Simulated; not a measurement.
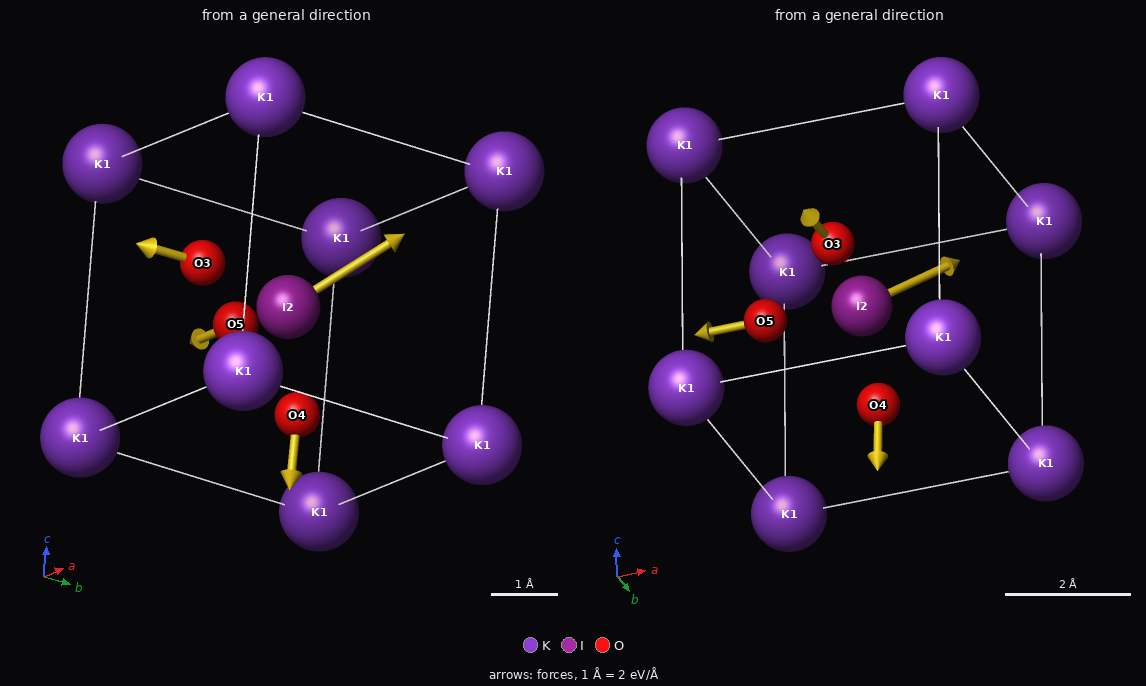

Spheres-only model, viewed from two general directions. The lines enclose the simulation cell; boundary atoms appear with their images. The arrows are the computed forces on the atoms.

System: KIO3. Setup: unnamed code, DFT PBEsol, scalar-relativistic, plane waves, PAW; plane-wave cutoff 420 eV, k-grid 6×6×6, Gaussian smearing of 0.05 eV, no spin polarisation.

### Has this structure been optimised to equilibrium?

No. The atoms still feel forces of up to about 3.3 eV/Å, far above a usual threshold of 0.01 to 0.03 eV/Å.

### Identify the atom with the maximum force.

I2, about 3.3 eV/Å.

The structure was taken from a structure as deposited in the Crystallography Open Database. The cell was then strained or its atoms displaced on purpose. It went into a calculation with the program.

The PBEsol single point behind this (5 atoms in its input) took 4.7 s (wall time) on one thread (processor not recorded). The program was a development build.
